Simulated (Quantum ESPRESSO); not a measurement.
# Single-point calculation of HfS$_{2}$

HfS$_{2}$ (P-3m1, 3 atoms in the cell), computed with Kohn-Sham DFT of a periodic cell, PBE, SG15 PBE 1.2, no spin polarisation (Quantum ESPRESSO 7.5).

The structure derives from a Materials Project entry.

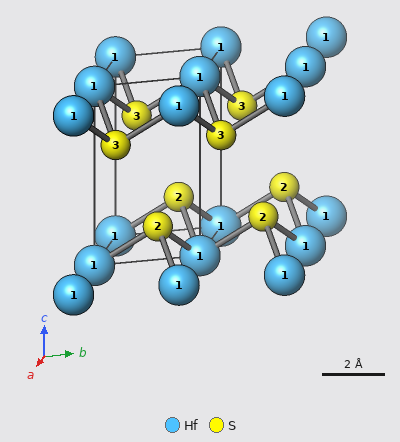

*The input geometry (ball-and-stick view of the cell of the calculation, repeated 2 × 2 × 1, seen slightly off an axis; atoms are numbered from 1 in the order of the input). An atom can appear more than once, as a periodic image.*

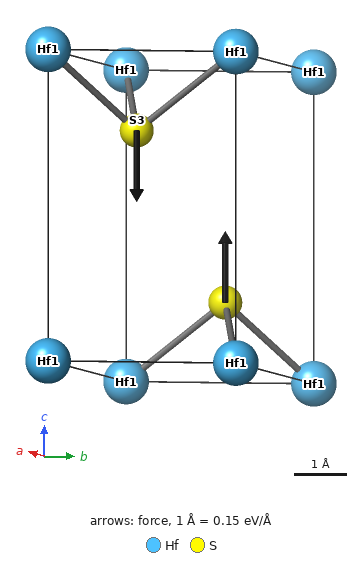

*Forces on the atoms as black arrows (ball-and-stick view of the cell of the calculation, seen at an oblique angle; atoms are numbered from 1 in the order of the input).*

The largest act on S2, S3 (0.21 eV/Å). The geometry is not a stationary point of this energy.

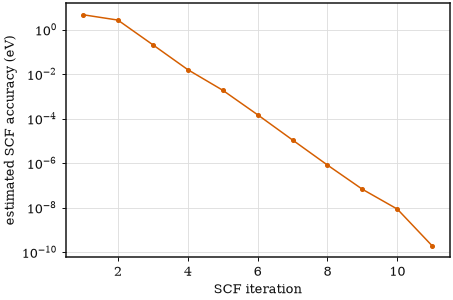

*Convergence of the self-consistent field: estimated SCF accuracy against the iteration.*

The field takes 11 iterations in all.

The input and output of the run follow.

Input file
```
&CONTROL
  calculation = 'scf'
  prefix = 'pwscf'
  outdir = './tmp'
  pseudo_dir = './pseudo'
  tprnfor = .true.
  tstress = .true.
  disk_io = 'nowf'
/
&SYSTEM
  ibrav = 0
  nat = 3
  ntyp = 2
  ecutwfc = 65
  nbnd = 27
  occupations = 'smearing'
  smearing = 'fd'
  degauss = 0.00367493
/
&ELECTRONS
  conv_thr = 6d-10
  electron_maxstep = 120
  mixing_beta = 0.5
/
ATOMIC_SPECIES
Hf   178.4900 Hf_ONCV_PBE-1.2.upf
S     32.0600 S_ONCV_PBE-1.2.upf
CELL_PARAMETERS angstrom
   3.6396641800    0.0000000000    0.0000000000
  -1.8198320900    3.1520416411    0.0000000000
   0.0000000000    0.0000000000    6.0555624700
ATOMIC_POSITIONS crystal
Hf     0.0000000000    0.0000000000    0.0000000000
S      0.3333333333    0.6666666667    0.2360479500
S      0.6666666667    0.3333333333    0.7639520500
K_POINTS automatic
4 4 2 0 0 0
```

Launched with:
```bash
OMP_NUM_THREADS=1 mpirun -n 2 pw.x -nk 2 -in pw.in > pw.out
```

Log
```
This program is part of the open-source Quantum ESPRESSO suite
     for quantum simulation of materials; please cite
         "P. Giannozzi et al., J. Phys.:Condens. Matter 21 395502 (2009);
         "P. Giannozzi et al., J. Phys.:Condens. Matter 29 465901 (2017);
         "P. Giannozzi et al., J. Chem. Phys. 152 154105 (2020);
          URL
     in publications or presentations arising from this work. More details at

     Message from routine setup:
     using ibrav=0 with symmetry is DISCOURAGED, use correct ibrav instead

     K-points division:     npool     =       2
     Subspace diagonalization in iterative solution of the eigenvalue problem:
     a serial algorithm will be used

     G-vector sticks info
     --------------------
     sticks:   dense  smooth     PW     G-vecs:    dense   smooth      PW
     Sum         847     847    253                33197    33197    5215

     Using Slab Decomposition

     bravais-lattice index     =            0
     lattice parameter (alat)  =       6.8780  a.u.
     unit-cell volume          =     468.8181 (a.u.)^3
     number of atoms/cell      =            3
     number of atomic types    =            2
     number of electrons       =        38.00
     number of Kohn-Sham states=           27
     kinetic-energy cutoff     =      65.0000  Ry
     charge density cutoff     =     260.0000  Ry
     scf convergence threshold =      6.0E-10
     mixing beta               =       0.5000
     number of iterations used =            8  plain     mixing
     Exchange-correlation= PBE
                           (   1   4   3   4   0   0   0)

     celldm(1)=   6.877968  celldm(2)=   0.000000  celldm(3)=   0.000000
     celldm(4)=   0.000000  celldm(5)=   0.000000  celldm(6)=   0.000000

     crystal axes: (cart. coord. in units of alat)
               a(1) = (   1.000000   0.000000   0.000000 )
               a(2) = (  -0.500000   0.866025   0.000000 )
               a(3) = (   0.000000   0.000000   1.663770 )

     reciprocal axes: (cart. coord. in units 2 pi/alat)
               b(1) = (  1.000000  0.577350 -0.000000 )
               b(2) = (  0.000000  1.154701  0.000000 )
               b(3) = (  0.000000 -0.000000  0.601045 )

     PseudoPot. # 1 for Hf read from file:
     Hf_ONCV_PBE-1.2.upf
     Pseudo is Norm-conserving, Zval = 26.0
     Generated using ONCVPSP code by D. R. Hamann
     Using radial grid of  602 points,  8 beta functions with:
                l(1) =   0
                l(2) =   0
                l(3) =   1
                l(4) =   1
                l(5) =   2
                l(6) =   2
                l(7) =   3
                l(8) =   3

     PseudoPot. # 2 for S  read from file:
     S_ONCV_PBE-1.2.upf
     Pseudo is Norm-conserving, Zval =  6.0
     Generated using ONCVPSP code by D. R. Hamann
     Using radial grid of  602 points,  4 beta functions with:
                l(1) =   0
                l(2) =   0
                l(3) =   1
                l(4) =   1

     atomic species   valence    mass     pseudopotential
     Hf               26.00   178.49000     Hf( 1.00)
     S                 6.00    32.06000     S ( 1.00)

     12 Sym. Ops., with inversion, found

   Cartesian axes

     site n.     atom                  positions (alat units)
         1        Hf     tau(   1) = (   0.0000000   0.0000000   0.0000000  )
         2        S      tau(   2) = (  -0.0000000   0.5773503   0.3927294  )
         3        S      tau(   3) = (   0.5000000   0.2886751   1.2710402  )

     number of k points=     8  Fermi-Dirac smearing, width (Ry)=  0.0037
                       cart. coord. in units 2pi/alat
        k(    1) = (   0.0000000   0.0000000   0.0000000), wk =   0.0625000
        k(    2) = (   0.0000000   0.0000000  -0.3005224), wk =   0.0625000
        k(    3) = (   0.0000000   0.2886751   0.0000000), wk =   0.3750000
        k(    4) = (   0.0000000   0.2886751  -0.3005224), wk =   0.3750000
        k(    5) = (   0.0000000  -0.5773503   0.0000000), wk =   0.1875000
        k(    6) = (   0.0000000  -0.5773503  -0.3005224), wk =   0.1875000
        k(    7) = (   0.2500000   0.4330127   0.0000000), wk =   0.3750000
        k(    8) = (   0.2500000   0.4330127  -0.3005224), wk =   0.3750000

     Dense  grid:    33197 G-vectors     FFT dimensions: (  36,  36,  60)

     Initial potential from superposition of free atoms

     starting charge      37.8578, renormalised to      38.0000
     Starting wfcs are random

     Self-consistent Calculation

     iteration #  1     ecut=    65.00 Ry     beta= 0.50
     Davidson diagonalization with overlap
     ethr =  1.00E-02,  avg # of iterations = 14.0

     Threshold (ethr) on eigenvalues was too large:
     Diagonalizing with lowered threshold

     Davidson diagonalization with overlap
     ethr =  9.38E-04,  avg # of iterations =  1.1

     total energy              =    -488.56146691 Ry
     estimated scf accuracy    <       0.34907947 Ry

     iteration #  2     ecut=    65.00 Ry     beta= 0.50
     Davidson diagonalization with overlap
     ethr =  9.19E-04,  avg # of iterations =  2.0

     total energy              =    -488.63040011 Ry
     estimated scf accuracy    <       0.20093878 Ry

     iteration #  3     ecut=    65.00 Ry     beta= 0.50
     Davidson diagonalization with overlap
     ethr =  5.29E-04,  avg # of iterations =  2.0

     total energy              =    -488.67651423 Ry
     estimated scf accuracy    <       0.01514302 Ry

     iteration #  4     ecut=    65.00 Ry     beta= 0.50
     Davidson diagonalization with overlap
     ethr =  3.99E-05,  avg # of iterations =  4.0

     total energy              =    -488.67836739 Ry
     estimated scf accuracy    <       0.00116307 Ry

     iteration #  5     ecut=    65.00 Ry     beta= 0.50
     Davidson diagonalization with overlap
     ethr =  3.06E-06,  avg # of iterations =  5.0

     total energy              =    -488.67844663 Ry
     estimated scf accuracy    <       0.00013686 Ry

     iteration #  6     ecut=    65.00 Ry     beta= 0.50
     Davidson diagonalization with overlap
     ethr =  3.60E-07,  avg # of iterations =  2.0

     total energy              =    -488.67848382 Ry
     estimated scf accuracy    <       0.00001112 Ry

     iteration #  7     ecut=    65.00 Ry     beta= 0.50
     Davidson diagonalization with overlap
     ethr =  2.93E-08,  avg # of iterations =  2.0

     total energy              =    -488.67848528 Ry
     estimated scf accuracy    <       0.00000080 Ry

     iteration #  8     ecut=    65.00 Ry     beta= 0.50
     Davidson diagonalization with overlap
     ethr =  2.12E-09,  avg # of iterations =  2.0

     total energy              =    -488.67848549 Ry
     estimated scf accuracy    <       0.00000006 Ry

     iteration #  9     ecut=    65.00 Ry     beta= 0.50
     Davidson diagonalization with overlap
     ethr =  1.53E-10,  avg # of iterations =  2.8

     total energy              =    -488.67848550 Ry
     estimated scf accuracy    <          4.9E-09 Ry

     iteration # 10     ecut=    65.00 Ry     beta= 0.50
     Davidson diagonalization with overlap
     ethr =  1.29E-11,  avg # of iterations =  3.0

     total energy              =    -488.67848550 Ry
     estimated scf accuracy    <          6.3E-10 Ry

     iteration # 11     ecut=    65.00 Ry     beta= 0.50
     Davidson diagonalization with overlap
     ethr =  1.66E-12,  avg # of iterations =  2.0

     End of self-consistent calculation

          k = 0.0000 0.0000 0.0000 (  4139 PWs)   bands (ev):

   -52.2953 -20.9685 -20.8342 -20.8342  -3.2238  -2.3017  -2.2225  -2.1576
    -2.1576  -2.1124  -2.1124  -2.1059  -1.3713   5.2199   7.0195   7.0195
     9.7251   9.7515   9.7515  11.7426  11.7426  12.4155  15.2810  15.3748
    15.3748  15.6843  19.4372

          k = 0.0000 0.0000-0.3005 (  4182 PWs)   bands (ev):

   -52.2953 -20.9686 -20.8342 -20.8342  -3.0652  -2.3553  -2.2255  -2.1576
    -2.1576  -2.1124  -2.1124  -2.1059  -1.5917   6.1107   7.0455   7.0455
     8.1955   9.6628   9.6628  11.7135  11.7135  12.6708  15.6857  15.6857
    15.9983  17.1368  18.8630

          k = 0.0000 0.2887 0.0000 (  4149 PWs)   bands (ev):

   -52.2922 -20.9506 -20.9290 -20.8557  -2.6424  -2.2555  -2.2111  -2.1629
    -2.1582  -2.1170  -2.1064  -2.0525  -1.5088   5.9316   6.5608   7.1923
     7.3014   8.7922   9.4034  11.4336  12.9841  13.2654  15.2545  15.5251
    17.3041  17.7547  18.9233

          k = 0.0000 0.2887-0.3005 (  4142 PWs)   bands (ev):

   -52.2922 -20.9507 -20.9290 -20.8557  -2.5211  -2.2866  -2.2184  -2.1626
    -2.1582  -2.1170  -2.1064  -2.0333  -1.6518   6.0428   6.4322   7.2873
     7.5855   8.8012   9.0562  11.3485  13.0303  13.5735  14.8285  15.4732
    17.1567  17.5776  19.0720

          k = 0.0000-0.5774 0.0000 (  4144 PWs)   bands (ev):

   -52.2891 -21.0231 -20.9312 -20.8771  -2.2680  -2.2210  -2.1685  -2.1594
    -2.1271  -2.1000  -2.0841  -1.9867  -1.3908   4.9802   6.9270   7.3318
     7.3796   8.0354   8.5467  11.0625  13.7654  13.7760  16.1493  16.2457
    16.4620  17.7448  19.3830

          k = 0.0000-0.5774-0.3005 (  4148 PWs)   bands (ev):

   -52.2891 -21.0230 -20.9312 -20.8771  -2.2580  -2.2207  -2.1682  -2.1594
    -2.1271  -2.1000  -2.0841  -2.0433  -1.3238   4.8894   6.4659   7.2254
     7.4949   8.7212   8.8752  10.9151  13.7564  13.8090  15.6547  15.8184
    16.2574  17.3828  17.9977

          k = 0.2500 0.4330 0.0000 (  4159 PWs)   bands (ev):

   -52.2891 -20.9867 -20.9322 -20.9133  -2.2666  -2.2257  -2.1855  -2.1662
    -2.1607  -2.1283  -2.0883  -1.6699  -1.6299   5.7508   6.4206   6.9306
     7.3469   7.6761   8.5463  12.2646  13.0731  13.7115  15.0148  16.5358
    17.2816  18.7136  19.4211

          k = 0.2500 0.4330-0.3005 (  4140 PWs)   bands (ev):

   -52.2891 -20.9867 -20.9323 -20.9133  -2.2497  -2.2271  -2.1960  -2.1659
    -2.1607  -2.1283  -2.0884  -1.6943  -1.6080   5.6923   6.1062   7.0778
     7.5619   7.8890   8.5504  12.3243  12.6357  13.7693  15.2366  16.3787
    17.7378  18.1976  18.5516

     the Fermi energy is    10.3315 ev

!    total energy              =    -488.67848550 Ry
     estimated scf accuracy    <          1.4E-11 Ry
     smearing contrib. (-TS)   =      -0.00000016 Ry
     internal energy E=F+TS    =    -488.67848534 Ry

     The total energy is F=E-TS. E is the sum of the following terms:
     one-electron contribution =    -372.96918251 Ry
     hartree contribution      =     210.81096885 Ry
     xc contribution           =     -47.49704227 Ry
     ewald contribution        =    -279.02322942 Ry

     convergence has been achieved in  11 iterations

     Forces acting on atoms (cartesian axes, Ry/au):

     atom    1 type  1   force =     0.00000000   -0.00000000    0.00000000
     atom    2 type  2   force =     0.00000000   -0.00000000    0.00813736
     atom    3 type  2   force =    -0.00000000   -0.00000000   -0.00813736

     Total force =     0.011508     Total SCF correction =     0.000007

     Computing stress (Cartesian axis) and pressure

          total   stress  (Ry/bohr**3)                   (kbar)     P=       23.15
   0.00015531   0.00000000   0.00000000           22.85        0.00        0.00
  -0.00000000   0.00015531   0.00000000           -0.00       22.85        0.00
   0.00000000   0.00000000   0.00016139            0.00        0.00       23.74

=------------------------------------------------------------------------------=
   JOB DONE.
=------------------------------------------------------------------------------=
```

Key numbers

| quantity | value |
| --- | --- |
| outcome | converged |
| space group (tolerance 0.01 Å) | P-3m1 (164) |
| electrons treated | 38 |
| free energy | −6648.8095 eV |
| Fermi energy | 10.331 eV |
| gap on the k-point mesh | 1.16 eV |
| pressure | 2.31 GPa |
| largest force (length of the vector) | 0.209 eV/Å |
| hardware | 2 threads of Arm Neoverse V1, 24 GiB of memory available, shared host |
| wall time | 11 s (CPU time 21 s) |
| peak memory | 0.16 GiB |

Points of doubt noted for this run: coarse mesh. Spin–orbit coupling is left out, which matters for Hf.
